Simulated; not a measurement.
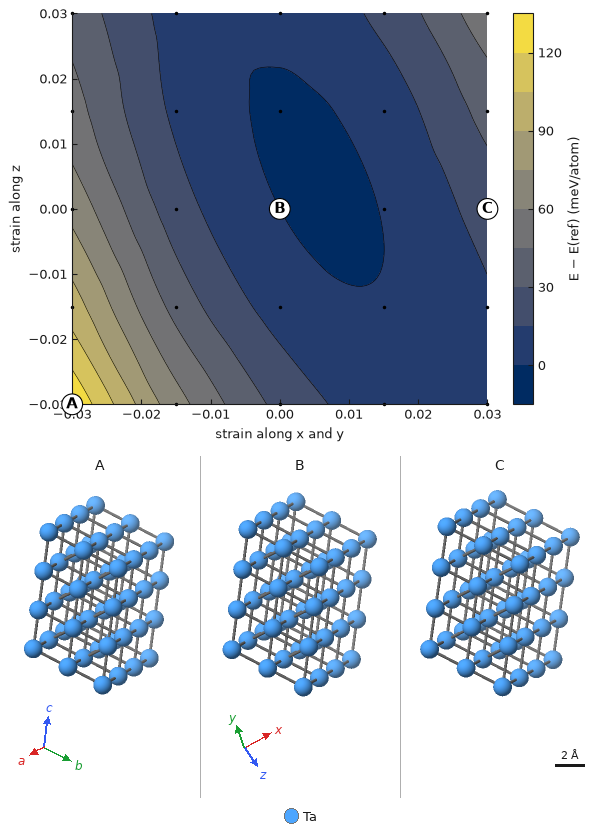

Energy scan for a crystal of Ta (Im-3m), in which the cell is strained equally along x and y and separately along z, with the atoms kept at their fractional coordinates. x, y and z are the Cartesian axes of the input. The map is interpolated between the computed points (dots). The lettered frames are marked on it. The picture is a ball-and-stick view of the cell of the calculation, repeated 3 × 2 × 3 with one cell outlined, seen slightly off an axis.

Computed with an electronic-structure code, DFT PBE, scalar-relativistic, plane waves, PAW. Settings: plane-wave cutoff 420 eV; k-point mesh 20 × 20 × 20; occupations gaussian; smearing width 0.15 eV; no spin polarisation. Energies (free energies at the smearing named) are counted from the cell as listed in its source, which wasn't relaxed.

Describe the energy landscape.

In pairs of (strain along x and y; strain along z): the lowest computed point lies at (0.000, 0.015) (−1.7 meV/atom), the highest at (−0.030, −0.030) (133.5 meV/atom). The valley is tilted: raising the in-plane strain is made harder by raising the strain along z. Over the ranges scanned the energy rises more along the first axis, the in-plane strain. The pressure runs from −12.5 GPa at (0.030, 0.030) to 25.6 GPa at (−0.030, −0.030). The frames lie at A (−0.030, −0.030): 133.5 meV/atom, B (0.000, 0.000): 0.0 meV/atom, C (0.030, 0.000): 21.4 meV/atom.

Cost: 25 of the runs behind this (PBE single point) needed 1.7 to 11 s of wall time each (median 7 s), on one thread of Intel Xeon Platinum 8259CL (Skylake/Cascade Lake) or Intel Xeon Platinum 8488C (Sapphire Rapids). Launch command: `dft run input.yaml --threads 1 --pin off --max-ram 2560MiB --backend cpu --events-out ev --progress --plain --runs-dir out`. The hosts were shared, and the program was a development build.
